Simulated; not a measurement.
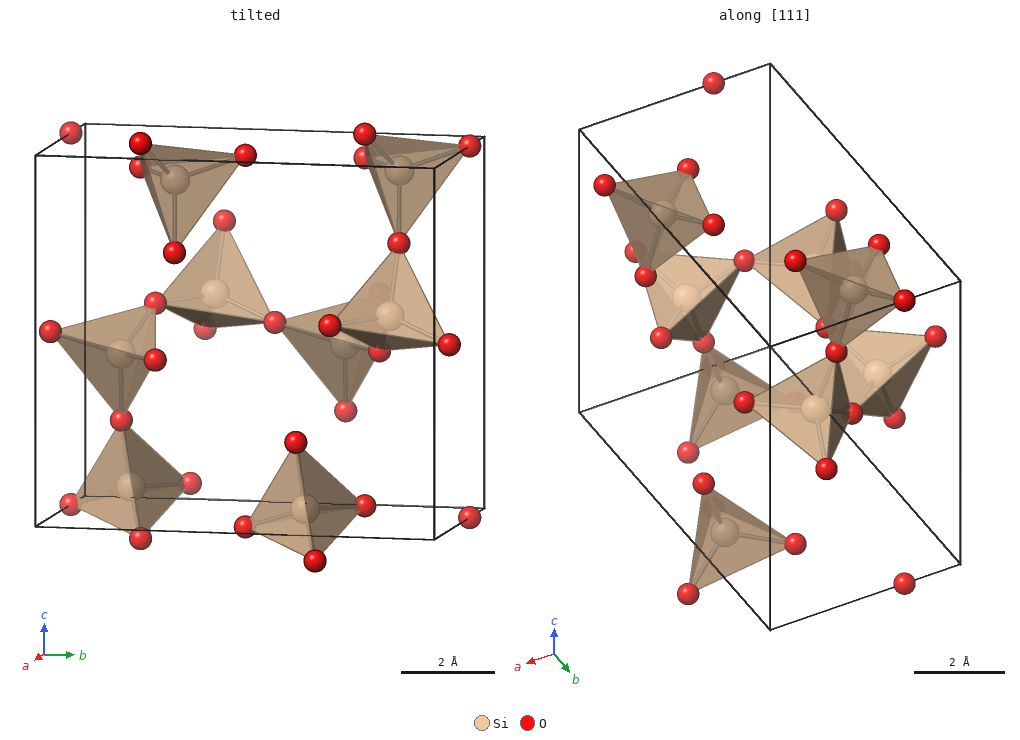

A polyhedral rendering, viewed slightly off an axis and along [111]. The conventional unit cell is drawn as a box. Some atoms of the next cells are drawn as well.

- The solid is SiO2.
- Space group C222_1 (No. 20), lattice base-centred orthorhombic.
- Cell content 8 Si, 16 O; Z = 8.
- The polyhedra are SiO4 tetrahedra; they share corners.
- About every Si there are four O in a tetrahedral arrangement at about 1.6 Å. O is surrounded by two Si at about 1.6 Å.
- The bonds build a three-dimensional framework.

Its origin is a structure listed in the Materials Project. Later steps of the study changed the cell or its atoms. It went into a calculation with the program.

Run time: the run behind this (3 SCF iterations) needed 68 s of wall time on 2 threads of AMD EPYC 7B13 (Zen 3). Shared host; development build.
